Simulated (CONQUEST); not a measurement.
**Run report: LiH, geometry relaxation**

The run: geometry relaxation of LiH (Fm-3m, 4 atoms in the cell). Method and program: Kohn-Sham DFT of a periodic cell, WC, PseudoDojo NC PBEsol, no spin polarisation (CONQUEST 1.3).

The structure derives from an entry of the Crystallography Open Database.

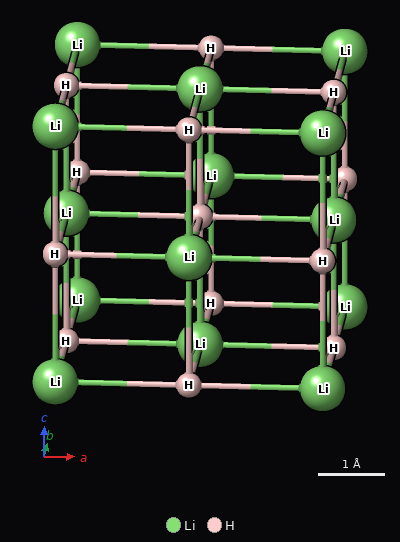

**Figure 1.** The starting structure (ball-and-stick view of the cell 2 times as large as that of the calculation, set on its symmetry axes, seen at an oblique angle). Near neighbours in the crystal (not all of them lie inside the picture): Li has 6 H at 2.04 Å; H has 6 Li at 2.04 Å.

The input:
```
IO.Title LiH
IO.Coordinates coords.dat
IO.FractionalAtomicCoords T
IO.Iprint 2
IO.Iprint_init 1
General.NumberOfSpecies 2
General.PseudopotentialType hamann
General.FunctionalType 104
General.DifferentFunctional T
AtomMove.TypeOfRun cg
Grid.GridCutoff 80
DM.SolutionMethod diagon
Diag.MPMesh T
Diag.GammaCentred T
Diag.MPMeshX 5
Diag.MPMeshY 5
Diag.MPMeshZ 4
Diag.kT 0.00099223
minE.SCTolerance 1e-6
SC.MaxIters 100
IO.AtomChargeOutput T
AtomMove.NumSteps 25
AtomMove.WriteExtXYZ T
AtomMove.OutputFreq 1
AtomMove.WriteXSF F
AtomMove.MaxForceTol 1e-3
AtomMove.OptCell T
AtomMove.OptCellMethod 1
AtomMove.StressTolerance 0.2
AtomMove.CGLineMin safe
AtomMove.TargetPressure 5
%block ChemicalSpeciesLabel
1 6.940 Li
2 1.010 H
%endblock
```

Launched with:
```bash
Conquest
```

Output:
```
Simulation cell dimensions:     5.4432 a0 x     5.4432 a0 x     7.6978 a0

      Atomic coordinates (a0)
         Atom         X         Y         Z  Species
            1    0.0000    0.0000    0.0000        1
            2    2.7216    2.7216    3.8489        1
            3    0.0000    0.0000    3.8489        2
            4    2.7216    2.7216    0.0000        2

         Monkhorst-Pack mesh:   5 x   5 x   4 gamma-centred
        This calculation includes non-local pseudopotentials,
         with a maximum core radius of     10.20098956

    Job title: LiH
    Job to be run: CG cell relaxation

    Ground state search:
      Support functions represented with PAO basis
      1:1 PAO to SF mapping
      Non-spin-polarised electrons
      Solving for the K matrix using diagonalisation
      Using Fermi-Dirac smearing

    Integration grid size:     24 x   24 x   32

    Integration grid spacing:  0.227 a0 x 0.227 a0 x 0.241 a0

    Number of species:  2
    --------------------------------------------------------
    |   #  mass (au)  Charge (e)  SF Rad (a0)  NSF  Label  |
    --------------------------------------------------------
    |   1      6.940       3.000       10.584    5  Li     |
    |   2      1.010       1.000        6.976    4  H      |
    --------------------------------------------------------
          SCF tolerance:                 0.00000100
          SCF iterations:               100

    The functional used will be GGA WC

           radial cut-off to be used is taken to be max PAO cut-off radius for this species:   10.200990

           greatest ang. mom. for making density from PAOs:  1

           radial cut-off to be used is taken to be max PAO cut-off radius for this species:    6.727264

           greatest ang. mom. for making density from PAOs:  1
    Minimum blocs/proc is      288. Maximum blocs/proc is      288
    set_atom_dens: In set_atomic_density, electrons :       8.000000000000
 matrix_size & matrix_size_padH =           18          18

    Screened ion int: energy:      -6.996776204654 Ha

    cell_cg_run: starting relaxation with safemin line minimisation
    cell_cg_run: tolerance:   0.2000 GPa Maximum steps:   25
      PulayMixSC: Starting Pulay mixing, A_up =  0.500 A_dn =  0.500
      PulayMixSC: Spin non-polarised calculation.
          Harris-Foulkes Energy            :       -15.568890142148646 Ha
      PulayMixSC: Pulay iteration     1 residual:              0.12779E-01
          Harris-Foulkes Energy            :       -15.552281173614650 Ha
      PulayMixSC: Pulay iteration     2 residual:              0.38915E-02
          Harris-Foulkes Energy            :       -15.550472086701459 Ha
      PulayMixSC: Pulay iteration     3 residual:              0.46047E-03
          Harris-Foulkes Energy            :       -15.550480050279798 Ha
      PulayMixSC: Pulay iteration     4 residual:              0.31027E-04
          Harris-Foulkes Energy            :       -15.550480012906435 Ha
      PulayMixSC: Pulay iteration     5 residual:              0.22073E-04
          Harris-Foulkes Energy            :       -15.550479986471302 Ha
      PulayMixSC: Pulay iteration     6 residual:              0.10870E-06
      PulayMixSC: Reached SCF tolerance of  0.10870E-06 after      6 iterations
      | Number of electrons      =         8.000026
      |* Harris-Foulkes energy   =       -15.550479986471302 Ha
      |* DFT total energy        =       -15.550479986470608 Ha

      force: Forces on atoms (Ha/a0)
      force:  Atom   X              Y              Z
      force:     1  -0.0000000000  -0.0000000000  -0.0000000000
      force:     2   0.0000000000   0.0000000000  -0.0000000000
      force:     3  -0.0000000000   0.0000000000   0.0000000000
      force:     4   0.0000000000   0.0000000000  -0.0000000000

      force: Maximum force :        0.00000000(Ha/a0) on atom         1 in z direction
      force: Force Residual:        0.00000000 Ha/a0
      force: Total stress:          1.56958066     1.56958066     1.42413085 GPa
      force: Average pressure:     -1.52109739 GPa

      get_E_and_F: Change in energy during last step of electronic optimisation:  0.26435E-07

    GeomOpt - Iter:    0 MaxStr:   6.56958066 GPa H:     -15.51172013 Ha dH:   0.00000000Ha

      safemin_cell: seeking bracketing triplet of points

      PulayMixSC: Starting Pulay mixing, A_up =  0.500 A_dn =  0.500
      PulayMixSC: Spin non-polarised calculation.
          Harris-Foulkes Energy            :       -15.550653553980657 Ha
      PulayMixSC: Pulay iteration     1 residual:              0.11855E-03
          Harris-Foulkes Energy            :       -15.550652540352814 Ha
      PulayMixSC: Pulay iteration     2 residual:              0.41053E-04
          Harris-Foulkes Energy            :       -15.550652419542498 Ha
      PulayMixSC: Pulay iteration     3 residual:              0.47114E-05
          Harris-Foulkes Energy            :       -15.550652418865386 Ha
      PulayMixSC: Pulay iteration     4 residual:              0.12438E-06
      PulayMixSC: Reached SCF tolerance of  0.12438E-06 after      4 iterations
      | Number of electrons      =         8.000024
      |* Harris-Foulkes energy   =       -15.550652418865386 Ha
      |* DFT total energy        =       -15.550652418867168 Ha
      get_E_and_F: Change in energy during last step of electronic optimisation:  0.67711E-09
      PulayMixSC: Starting Pulay mixing, A_up =  0.500 A_dn =  0.500
      PulayMixSC: Spin non-polarised calculation.
          Harris-Foulkes Energy            :       -15.550710590436918 Ha
[... 44 further cycles ...]
      PulayMixSC: Pulay iteration     4 residual:              0.63614E-07
      PulayMixSC: Reached SCF tolerance of  0.63614E-07 after      4 iterations
      | Number of electrons      =         8.000036
      |* Harris-Foulkes energy   =       -15.549066086856339 Ha
      |* DFT total energy        =       -15.549066086856516 Ha

      force: Forces on atoms (Ha/a0)
      force:  Atom   X              Y              Z
      force:     1  -0.0000000000  -0.0000000000  -0.0000000000
      force:     2   0.0000000000   0.0000000000   0.0000000000
      force:     3  -0.0000000000  -0.0000000000   0.0000000000
      force:     4  -0.0000000000   0.0000000000  -0.0000000000

      force: Maximum force :        0.00000000(Ha/a0) on atom         2 in z direction
      force: Force Residual:        0.00000000 Ha/a0
      force: Total stress:         -4.92208084    -4.92208084    -4.95313211 GPa
      force: Average pressure:      4.93243126 GPa

      get_E_and_F: Change in energy during last step of electronic optimisation: -0.23565E-10
      safemin_cell: exit after    5 iterations with enthalpy      -15.5157817685 Ha

    cell_cg_run: simulation cell dimensions:
           5.17183 a0 x      5.17183 a0 x      7.32214 a0

    GeomOpt - Iter:    2 MaxStr:   0.07791916 GPa H:     -15.51578177 Ha dH:  -0.00006850Ha

    Maximum stress:                0.07791916 GPa
    Stress tolerance:              0.20000000 GPa
    Change in stress:             -0.07008067 GPa
    Enthalpy change:              -0.00006850 Ha
    Enthalpy tolerance:            0.00001000 Ha

      safemin_cell: seeking bracketing triplet of points

      PulayMixSC: Starting Pulay mixing, A_up =  0.500 A_dn =  0.500
      PulayMixSC: Spin non-polarised calculation.
          Harris-Foulkes Energy            :       -15.549009496370132 Ha
      PulayMixSC: Pulay iteration     1 residual:              0.14771E-04
          Harris-Foulkes Energy            :       -15.549009483981152 Ha
      PulayMixSC: Pulay iteration     2 residual:              0.58713E-05
          Harris-Foulkes Energy            :       -15.549009481868378 Ha
      PulayMixSC: Pulay iteration     3 residual:              0.65225E-06
      PulayMixSC: Reached SCF tolerance of  0.65225E-06 after      3 iterations
      | Number of electrons      =         8.000032
      |* Harris-Foulkes energy   =       -15.549009481868378 Ha
      |* DFT total energy        =       -15.549009481833146 Ha
      get_E_and_F: Change in energy during last step of electronic optimisation:  0.21128E-08
      PulayMixSC: Starting Pulay mixing, A_up =  0.500 A_dn =  0.500
      PulayMixSC: Spin non-polarised calculation.
          Harris-Foulkes Energy            :       -15.548980760048021 Ha
      PulayMixSC: Pulay iteration     1 residual:              0.77137E-05
          Harris-Foulkes Energy            :       -15.548980756624909 Ha
      PulayMixSC: Pulay iteration     2 residual:              0.30924E-05
          Harris-Foulkes Energy            :       -15.548980756016364 Ha
      PulayMixSC: Pulay iteration     3 residual:              0.34186E-06
      PulayMixSC: Reached SCF tolerance of  0.34186E-06 after      3 iterations
      | Number of electrons      =         8.000032
      |* Harris-Foulkes energy   =       -15.548980756016364 Ha
      |* DFT total energy        =       -15.548980756005852 Ha
      get_E_and_F: Change in energy during last step of electronic optimisation:  0.60854E-09

      safemin_cell: Interpolating minimum

      PulayMixSC: Starting Pulay mixing, A_up =  0.500 A_dn =  0.500
      PulayMixSC: Spin non-polarised calculation.
          Harris-Foulkes Energy            :       -15.549025046087976 Ha
      PulayMixSC: Pulay iteration     1 residual:              0.10600E-04
          Harris-Foulkes Energy            :       -15.549025039882338 Ha
      PulayMixSC: Pulay iteration     2 residual:              0.40986E-05
          Harris-Foulkes Energy            :       -15.549025038957613 Ha
      PulayMixSC: Pulay iteration     3 residual:              0.45085E-06
      PulayMixSC: Reached SCF tolerance of  0.45085E-06 after      3 iterations
      | Number of electrons      =         8.000032
      |* Harris-Foulkes energy   =       -15.549025038957613 Ha
      |* DFT total energy        =       -15.549025038945917 Ha

      force: Forces on atoms (Ha/a0)
      force:  Atom   X              Y              Z
      force:     1  -0.0000000000   0.0000000000   0.0000000000
      force:     2   0.0000000000   0.0000000000  -0.0000000000
      force:     3   0.0000000000   0.0000000000   0.0000000000
      force:     4   0.0000000000   0.0000000000   0.0000000000

      force: Maximum force :        0.00000000(Ha/a0) on atom         2 in y direction
      force: Force Residual:        0.00000000 Ha/a0
      force: Total stress:         -5.01160358    -5.01160358    -4.98688420 GPa
      force: Average pressure:      5.00336379 GPa

      get_E_and_F: Change in energy during last step of electronic optimisation:  0.92473E-09
      safemin_cell: exit after    3 iterations with enthalpy      -15.5157821001 Ha

    cell_cg_run: simulation cell dimensions:
           5.16918 a0 x      5.16918 a0 x      7.32055 a0

    GeomOpt - Iter:    3 MaxStr:   0.01311580 GPa H:     -15.51578210 Ha dH:  -0.00000033Ha

    Maximum stress:                0.01311580 GPa
    Stress tolerance:              0.20000000 GPa
    Change in stress:             -0.06478466 GPa
    Enthalpy change:              -0.00000033 Ha
    Enthalpy tolerance:            0.00001000 Ha

    GeomOpt converged in    3 iterations
    cell_cg_run:Enthalpy change below threshold:         -0.00000033 Ha
    cell_cg_run:Maximum stress below threshold:           0.01311580 GPa

    cell_cg_run: final simulation box dimensions are:
             5.16918 a0 x      5.16918 a0 x      7.32055 a0

    BIBLIOGRAPHY: Please consider citing the following references in the conquest.bib file

    CONQUEST:         Bowler2002pt, Miyazaki2004, Nakata2020
    Basis:            Bowler2019
    DM:               Bowler:2006xr
    Pseudopotentials: Hamann2013, Bowler2019
    XC functional:    Wu2006

    Warnings written to file Conquest_warnings; please check
```

File coords.dat:
```
    5.4431661335     0.0000000000     0.0000000000
    0.0000000000     5.4431661335     0.0000000000
    0.0000000000     0.0000000000     7.6977993687
4
  0.0000000000   0.0000000000   0.0000000000 1 T T T
  0.5000000000   0.5000000000   0.5000000000 1 T T T
  0.0000000000   0.0000000000   0.5000000000 2 T T T
  0.5000000000   0.5000000000   0.0000000000 2 T T T
```

Trajectory as extended XYZ (Å, eV, eV/Å), 4 frames, from step=0 to step=3:
```
4
Lattice="2.8804 0.0000 0.0000 0.0000 2.8804 0.0000 0.0000 0.0000 4.0735" Properties=species:S:1:pos:R:3:forces:R:3 step=0 energy=-423.15012
Li    0.0000    0.0000    0.0000    0.0000   0.0000   0.0000
Li    1.4402    1.4402    2.0368    0.0000   0.0000   0.0000
H     0.0000    0.0000    2.0368    0.0000   0.0000   0.0000
H     1.4402    1.4402    0.0000    0.0000   0.0000   0.0000
4
Lattice="2.7247 0.0000 0.0000 0.0000 2.7247 0.0000 0.0000 0.0000 3.9213" Properties=species:S:1:pos:R:3:forces:R:3 step=1 energy=-423.11258
Li    0.0000    0.0000    0.0000    0.0000   0.0000   0.0000
Li    1.3624    1.3624    1.9606    0.0000   0.0000   0.0000
H     0.0000    0.0000    1.9606    0.0000   0.0000   0.0000
H     1.3624    1.3624    0.0000    0.0000   0.0000   0.0000
4
Lattice="2.7368 0.0000 0.0000 0.0000 2.7368 0.0000 0.0000 0.0000 3.8747" Properties=species:S:1:pos:R:3:forces:R:3 step=2 energy=-423.11164
Li    0.0000    0.0000    0.0000    0.0000   0.0000   0.0000
Li    1.3684    1.3684    1.9374    0.0000   0.0000   0.0000
H     0.0000    0.0000    1.9374    0.0000   0.0000   0.0000
H     1.3684    1.3684    0.0000    0.0000   0.0000   0.0000
4
Lattice="2.7354 0.0000 0.0000 0.0000 2.7354 0.0000 0.0000 0.0000 3.8739" Properties=species:S:1:pos:R:3:forces:R:3 step=3 energy=-423.11053
Li    0.0000    0.0000    0.0000    0.0000   0.0000   0.0000
Li    1.3677    1.3677    1.9369    0.0000   0.0000   0.0000
H     0.0000    0.0000    1.9369    0.0000   0.0000   0.0000
H     1.3677    1.3677    0.0000    0.0000   0.0000   0.0000
```

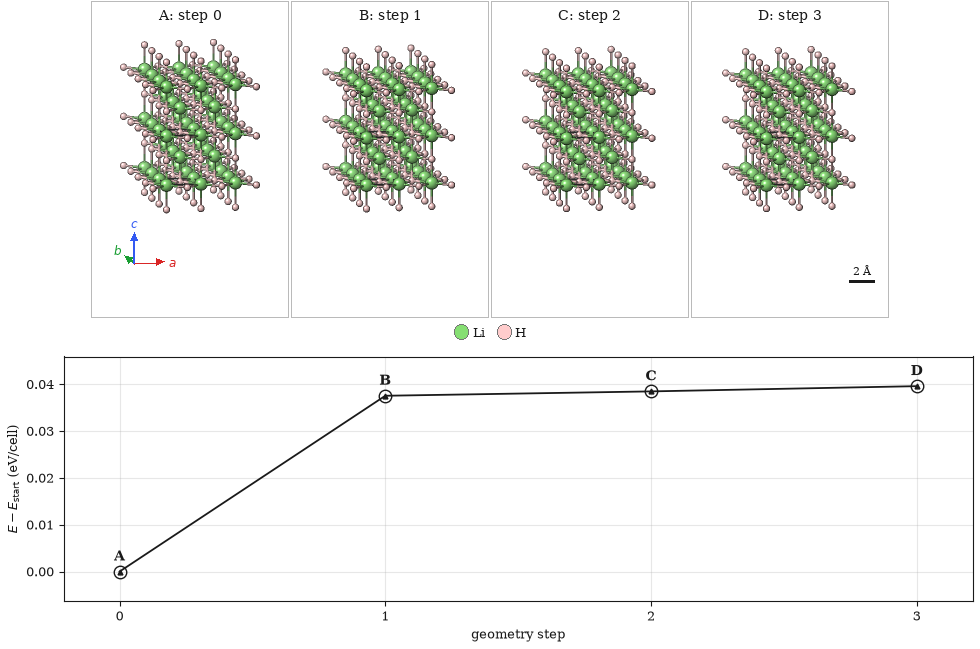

**Figure 2.** Frames of the relaxation (ball-and-stick view of the cell of the calculation, repeated 2 × 3 × 2, with bonded neighbours outside it, seen slightly off an axis) above the curves, on which the letters mark them (steps are counted from 0).

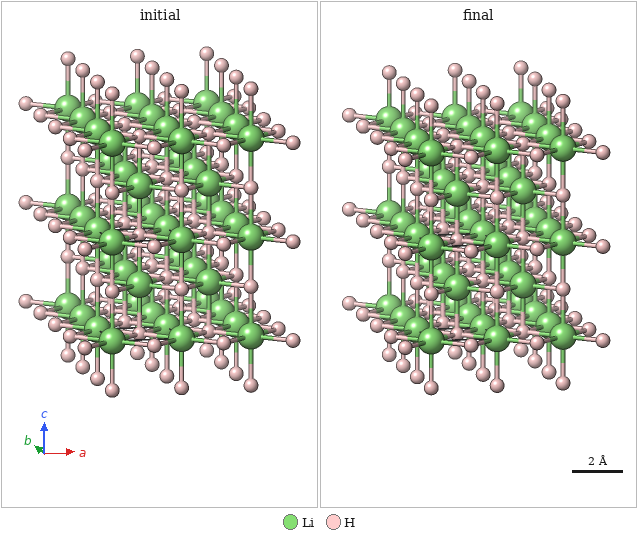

**Figure 3.** Before (left) and after (right) the relaxation, at one scale (ball-and-stick view of the cell of the calculation, repeated 2 × 3 × 2, with bonded neighbours outside it, seen slightly off an axis). Over 3 geometry steps the energy rises by 39.6 meV per cell of the calculation. All forces vanish by symmetry, so only the cell relaxes. The atoms keep their places relative to the cell (all moves are under 0.005 Å). The volume changes by −14.2 %, with a = b 2.880 → 2.735 Å (−5.0 %), c 4.074 → 3.874 Å (−4.9 %). Among the contacts that change: Li1–H4 2.037 → 1.934 Å, Li1–H3 2.037 → 1.937 Å. The space group stays Fm-3m (No. 225). (Atoms are counted from 1 in the order of the input.)

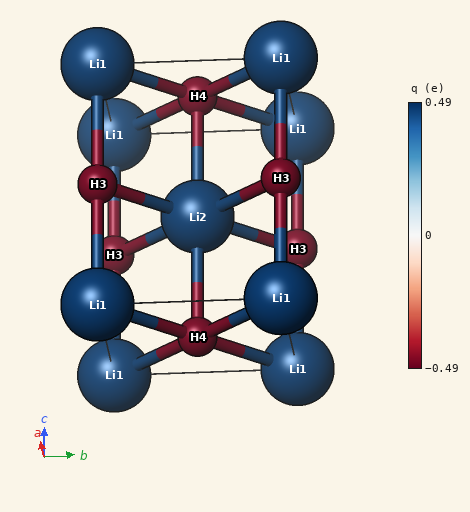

**Figure 4.** Mulliken charges, as the colour of each atom (ball-and-stick view of the cell of the calculation, seen at an oblique angle; atoms are numbered from 1 in the order of the input). By element: Li +0.46 and H −0.46 e.

Results in brief:

| quantity | value |
| --- | --- |
| outcome | converged |
| space group (tolerance 0.01 Å) | Fm-3m (225) |
| electrons treated | 8 |
| free energy | −423.1105 eV |
| Fermi energy | −8.805 eV |
| gap on the k-point mesh | 2.69 eV |
| pressure | 5.00 GPa |
| final volume | 28.99 Å³ |
| largest force (length of the vector) at the end | under 0.001 eV/Å |
| final cell | a = 2.735 Å, b = 2.735 Å, c = 3.874 Å, α = 90.00°, β = 90.00°, γ = 90.00° |
| hardware | 1 thread of Intel Xeon (Granite Rapids), 192 GiB of memory available, shared host |
| wall time | 1.9 min |
| peak memory | 0.29 GiB |

Remarks:

Further notes kept with the run: read_and_write: Functional in input file differs to pseudopotential but proceeding: 104 -116133. Points of doubt noted for this run: potential of other functional; small atomic basis.
